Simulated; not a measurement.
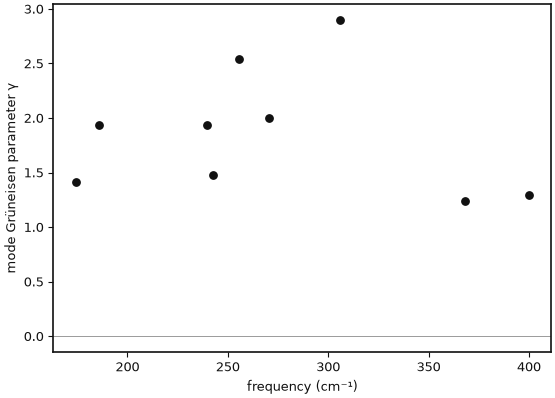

The picture above shows the mode Grüneisen parameters against frequency for SiNi, space group Pmmn (No. 59).

The given structure:
```xyz
4
Lattice="3.0430 0.0000 0.0000 0.0000 3.2699 0.0000 0.0000 0.0000 4.7134" Properties=species:S:1:pos:R:3 pbc="T T T"
Si    1.5215    1.6350    3.9742
Si    0.0000    0.0000    0.7392
Ni    1.5215    1.6350    1.6125
Ni    0.0000    0.0000    3.1009
```

Computed with an electronic-structure code: mode Grüneisen parameters, minus d ln(frequency) over d ln(volume), from cells at 0.98 and 1.02 times the rest volume with shape and atoms relaxed, modes matched by rank; plane waves with PAW datasets, Γ-centred k mesh. Level: PBE, no spin polarisation.

- wave cutoff: 420 eV
- k mesh: 14×12×10
- occupations: Fermi–Dirac
- smearing width: 0.15 eV
- phonon method: linear response
- q mesh: 1×1×1

**What range do the mode Grüneisen parameters cover, and does any mode soften under pressure?**

They run from 1.24 to 2.90; none is negative, so every mode shown stiffens under compression.

Caveats: metal sensitive to the k mesh; no spin polarisation, a magnetic state may lie lower.

Wall time of the runs: PBE cell relaxation (4 atoms), 73 s; PBE fixed-volume relaxation (2 runs, 4 atoms), 72 to 79 s each; PBE phonon run (3 runs), 2.2 to 2.3 min each. They ran on 2 threads of Arm Neoverse V1. The times give a sense of scale, and aren't a controlled comparison. The hosts were shared, so the times are rough. The program was a development build.
